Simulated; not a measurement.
# Zn₁₆Se₃₁: single-point calculation (part 3 of 3)

Continued. System: Zn₁₆Se₃₁ (defect cell, 47 atoms in the cell). Method: DFT PBE, scalar-relativistic, plane waves, PAW, spin-polarised; cutoff 420 eV, 1×1×1 k-mesh, Gaussian smearing of 0.05 eV, collinear spins. The structure derives from a Materials Project entry.

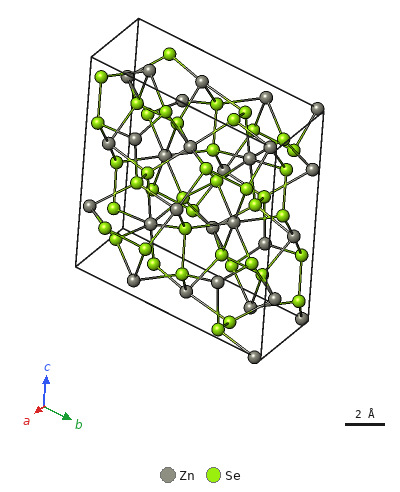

Fig. 1: The structure (ball-and-stick view of the cell of the calculation, seen slightly off an axis).

### Output, continued
```
  k-point 0 ↓: bands = ["-39.7018", "-39.7012", "-39.7010", "-39.6339", "-39.6333", "-39.6328", "-39.6319", "-39.6315", "-39.6313", "-39.6256", ... 204 levels left out ..., "1.6535", "1.6579", "1.6709", "1.6757", "1.6758", "1.6840", "1.7172", "1.7173", "1.7319", "1.7320", "1.7347", "1.7379", "1.7380", "1.7443", "1.7444", "1.7515", "1.7562", "1.7563", "1.7645", "1.7646", "1.7670", "1.7714", "1.7762", "1.7762", "1.7834", "1.7878", "1.7878", "1.7986", "1.7987",
      "1.7990", "1.8031", "1.8056", "1.8057", "1.8086", "1.8086", "1.8116", "1.8192", "1.8193", "1.8234", "1.8339", "1.8457", "1.8544", "1.8545", "1.8684", "1.8763", "1.8763", "1.8899", "1.8899", "1.9099", "1.9100", "1.9186", "1.9636", "2.7021", "2.7888", "2.7894", "2.8449", "2.8689", "2.8692", "2.8866", "2.9263", "2.9269", "3.0555", "3.0611", "3.0616", "3.5361", "3.5368", "3.6089", "3.7549", "3.8837",
      "3.8843", "3.9358", "4.3339", "4.3914", "4.3918", "4.4037", "4.4053", "4.4056", "4.4791", "4.4836", "4.4840", "4.5189", "4.5193", "4.5235", "4.5556", "4.5558", "4.7110", "4.7113", "5.3254", "5.5396", "5.5398", "5.5618", "5.5704", "5.5771", "5.5773", "5.6067", "5.6859", "5.6861", "5.8562", "5.8565", "5.9115", "6.1193", "6.1194", "6.5906", "6.7647", "6.8182", "6.9056", "6.9060", "6.9310", "6.9314",
      "6.9558", "6.9878", "6.9918", "6.9919", "7.0931", "7.0938", "7.0976", "7.1307", "7.1307", "7.1966", "7.2058", "7.2064", "7.2216", "7.2677", "7.2681", "7.4988", "7.7641", "7.7643", "7.8861", "8.4378", "8.4380", "9.6326", "9.6942", "9.6945", "9.7123", "9.7506", "9.7508", "9.7826", "9.7891", "9.7895", "9.8404", "9.8802", "9.8806", "9.9363", "10.3617", "10.6488", "10.6489", "11.0233", "11.0267", "11.0272",
      "11.2144", "11.2144", "11.2167", "11.2939", "11.2944", "11.3247", "11.3521", "11.3529", "11.4052", "12.5842", "12.5916", "12.5922", "13.1720", "13.3564", "13.3569", "13.3901", "13.3910", "13.4339", "13.7031", "13.7045", "13.7393", "13.8243", "13.8871", "13.8876", "13.9355", "13.9510", "13.9515", "14.1452", "14.1531", "14.1542", "14.2205", "14.3238", "14.3241", "14.4092", "14.4218", "14.4230", "14.4356", "14.4689", "14.5432", "14.5434",
      "14.8421", "14.8438", "15.0004", "15.2147", "15.2158", "15.2205", "15.3960", "15.3970", "15.5290", "15.5354", "15.5667"]
--- Löwdin populations: 47 sites ---
  site symbol       q [e]    m [muB]
     0     Zn     10.7793    -0.0000
     1     Zn     10.7782    -0.0000
     2     Zn     10.7781    -0.0000
     3     Zn     10.7780    -0.0000
     4     Zn     10.7808     0.0000
     5     Zn     10.7830    -0.0000
     6     Zn     10.7817     0.0000
     7     Zn     10.7781    -0.0000
     8     Zn     10.7817     0.0000
     9     Zn     10.7809     0.0000
    10     Zn     10.7830    -0.0000
    11     Zn     10.7780    -0.0000
    12     Zn     10.7829    -0.0000
    13     Zn     10.7817     0.0000
    14     Zn     10.7808     0.0000
    15     Zn     10.7781    -0.0000
    16     Se     16.4731     0.0000
    17     Se     16.4731     0.0000
    18     Se     16.4730     0.0000
    19     Se     16.4793     0.0000
    20     Se     16.4795     0.0000
    21     Se     16.4825     0.0000
    22     Se     16.4981     0.0000
    23     Se     16.4826     0.0000
    24     Se     16.4794     0.0000
    25     Se     16.4796     0.0000
    26     Se     16.4982     0.0000
    27     Se     16.4795     0.0000
    28     Se     16.4826     0.0000
    29     Se     16.4793     0.0000
    30     Se     16.4982     0.0000
    31     Se     16.9164    -0.0000
    32     Se     16.4953     0.0000
    33     Se     16.4953     0.0000
    34     Se     16.4952     0.0000
    35     Se     16.4874     0.0000
    36     Se     16.4830     0.0000
    37     Se     16.4866     0.0000
    38     Se     16.4799     0.0000
    39     Se     16.4866     0.0000
    40     Se     16.4872     0.0000
    41     Se     16.4830     0.0000
    42     Se     16.4799     0.0000
    43     Se     16.4798     0.0000
    44     Se     16.4873     0.0000
    45     Se     16.4865     0.0000
    46     Se     16.4830     0.0000
  spilling = 0.005909 (of n_electrons = 688.000000)
--- Bader charges: 47 sites ---
  site symbol  charge [e]  shift [e]    m [muB]
     0     Zn      0.7799     0.0031     0.0000
     1     Zn      0.7792     0.0032     0.0000
     2     Zn      0.7792     0.0032     0.0000
     3     Zn      0.7792     0.0032     0.0000
     4     Zn      0.7749     0.0032     0.0000
     5     Zn      0.7582     0.0022     0.0000
     6     Zn      0.7721     0.0026     0.0000
     7     Zn      0.7780     0.0030     0.0000
     8     Zn      0.7721     0.0026     0.0000
     9     Zn      0.7749     0.0032     0.0000
    10     Zn      0.7582     0.0022     0.0000
    11     Zn      0.7779     0.0030     0.0000
    12     Zn      0.7582     0.0022     0.0000
    13     Zn      0.7721     0.0026     0.0000
    14     Zn      0.7749     0.0031     0.0000
    15     Zn      0.7779     0.0030     0.0000
    16     Se     -0.3776     0.0012     0.0000
    17     Se     -0.3776     0.0013     0.0000
    18     Se     -0.3775     0.0012     0.0000
    19     Se     -0.3828     0.0015     0.0000
    20     Se     -0.3860     0.0016     0.0000
    21     Se     -0.3909     0.0016     0.0000
    22     Se     -0.3997     0.0015     0.0000
    23     Se     -0.3910     0.0016     0.0000
    24     Se     -0.3829     0.0015     0.0000
    25     Se     -0.3862     0.0016     0.0000
    26     Se     -0.3997     0.0015     0.0000
    27     Se     -0.3861     0.0016     0.0000
    28     Se     -0.3910     0.0016     0.0000
    29     Se     -0.3828     0.0015     0.0000
    30     Se     -0.3997     0.0015     0.0000
    31     Se     -0.6964     0.0009     0.0000
    32     Se     -0.3873     0.0012     0.0000
    33     Se     -0.3874     0.0012     0.0000
    34     Se     -0.3874     0.0012     0.0000
    35     Se     -0.3965     0.0016     0.0000
    36     Se     -0.3899     0.0016     0.0000
    37     Se     -0.3900     0.0015     0.0000
    38     Se     -0.3895     0.0015     0.0000
    39     Se     -0.3900     0.0016     0.0000
    40     Se     -0.3962     0.0016     0.0000
    41     Se     -0.3899     0.0016     0.0000
    42     Se     -0.3895     0.0015     0.0000
    43     Se     -0.3894     0.0015     0.0000
    44     Se     -0.3963     0.0016     0.0000
    45     Se     -0.3900     0.0015     0.0000
    46     Se     -0.3899     0.0016     0.0000
  estimated error of the sums over rays = 5.0e-4 e
```

### Key numbers

```csv
quantity,value
outcome,converged
electrons treated,688
free energy,−222660.5912 eV
Fermi energy,9.036 eV
gap on the k-point mesh,1.19 eV
net moment of the cell,0.00 μB
integrated absolute moment,0.00 μB
largest force (length of the vector),0.044 eV/Å
hardware,"8 threads of Intel Xeon (Granite Rapids), 32 GiB of memory available, shared host"
wall time,59 s (CPU time 7.6 min)
peak memory,2.6 GiB
```

The program warns: starting moments were lost or changed. The k-point mesh may be coarse for a cell of this size, so the results may not be converged.
